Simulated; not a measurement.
Structure data:

```cif
data_structure
_symmetry_space_group_name_H-M 'P 1'
_symmetry_Int_Tables_number 1
_cell_length_a 6.4594
_cell_length_b 6.4594
_cell_length_c 6.4594
_cell_angle_alpha 90.000
_cell_angle_beta 90.000
_cell_angle_gamma 90.000
_cell_volume 269.51
loop_
_atom_site_label
_atom_site_type_symbol
_atom_site_fract_x
_atom_site_fract_y
_atom_site_fract_z
_atom_site_occupancy
Cd1 Cd 0.00000 0.00000 0.00000 1
Te1 Te 0.25000 0.25000 0.25000 1
Cd2 Cd 0.00000 0.50000 0.50000 1
Te2 Te 0.25000 0.75000 0.75000 1
Cd3 Cd 0.50000 0.00000 0.50000 1
Te3 Te 0.75000 0.25000 0.75000 1
Cd4 Cd 0.50000 0.50000 0.00000 1
Te4 Te 0.75000 0.75000 0.25000 1
```

> Work out the structure from the coordinates.

The material is CdTe. The lattice is face-centred cubic and the space group F-43m (No. 216). Its structure type: zinc blende (sphalerite type). One cell contains 4 Cd, 4 Te, 8 atoms in all. About every Cd there are four Te in a tetrahedral arrangement at 2.80 Å. Te is surrounded by four Cd in a tetrahedral arrangement at 2.80 Å. The bonds build a three-dimensional framework.

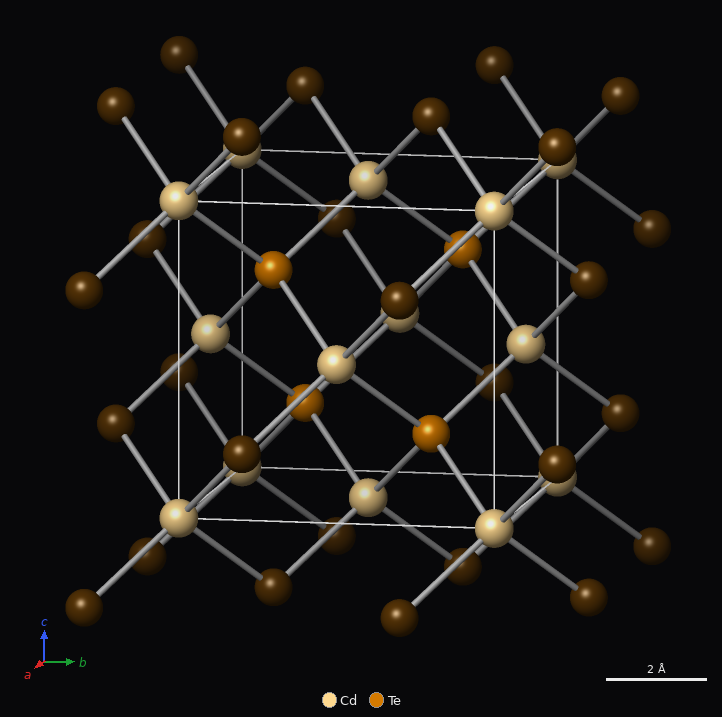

Shown here is a ball-and-stick view of the crystal, taken slightly off an axis. Thin lines show the conventional unit cell, with boundary atoms drawn in all their periodic places. Bonded atoms from the next cells complete the picture, in fainter colours.

Origin of the cell: a structure as deposited in the Crystallography Open Database. The cell was then strained or its atoms displaced on purpose. It was run through an electronic-structure code as a DFT input.

Run time: the PBE single point behind this (2 atoms in its input) took 8.3 s of wall time on one thread (processor not recorded). Launch command: `dft run input.yaml --threads 1 --pin off --max-ram 1331MiB --backend cpu --events-out ev --progress --plain --runs-dir out`. The program was a development build.
